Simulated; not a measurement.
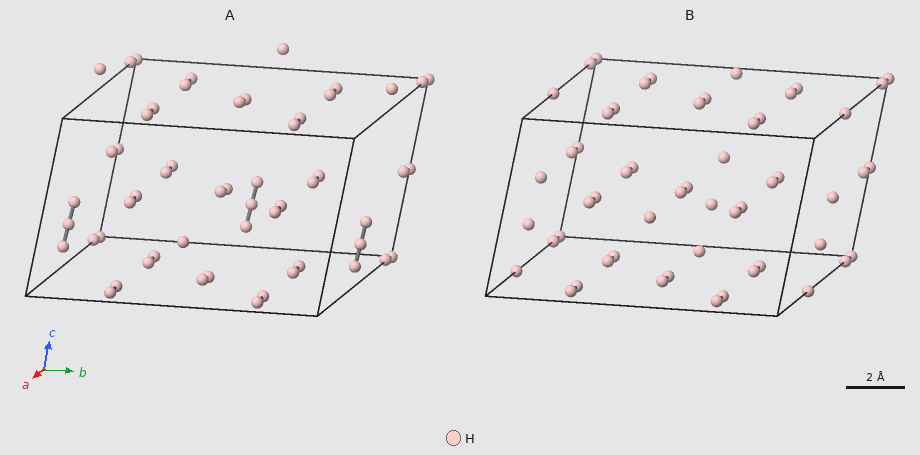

Two geometries of a defect cell of composition H (started half-way along a vacancy jump, in the symmetry of that start), drawn at one scale. One is the start of a relaxation, the other its converged end. A ball-and-stick model of the conventional cell (2 times the calculation's cell) (origin shifted), seen slightly off an axis. Lengths and directions refer to the drawn axes.

The calculation used DFT PBE, scalar-relativistic, plane waves, PAW. (plane-wave cutoff 420 eV; k-point mesh 4 × 4 × 4; occupations gaussian; smearing width 0.05 eV; no spin polarisation; atoms relaxed in a fixed cell; force threshold 0.02 eV/Å; at most 60 steps)

Question: Which of the two is the end point?

Answer: Structure A is the relaxed one. The largest moves, 1.07 Å, are those of H atoms. The cell stays as it was. Some distances before and after: H–H 2.006 → 0.934 Å. After 9 accepted moves (11 points after the start) the energy has fallen by 4.024 eV per cell of the calculation. Largest force component: 1.1 eV/Å at the start, 0.019 eV/Å at the end. The line search rejected the trial step at point 6 of the run, counted from 0. 1 step only repeated the SCF at the same geometry.

Limits of the set-up: the periodic images lie only 7.0 Å apart, so the values are limited by the cell's size.

Time and hardware: the PBE relaxation behind this (15 atoms in its input) took 18 s of wall time on 4 threads of Intel Xeon Platinum 8488C (Sapphire Rapids), with a peak memory of 0.6 GiB. Launch command: `dft run input.yaml --threads 4 --pin off --max-ram 9216MiB --backend cpu --events-out ev --progress --plain --runs-dir out`. The host was shared, and the program was a development build.
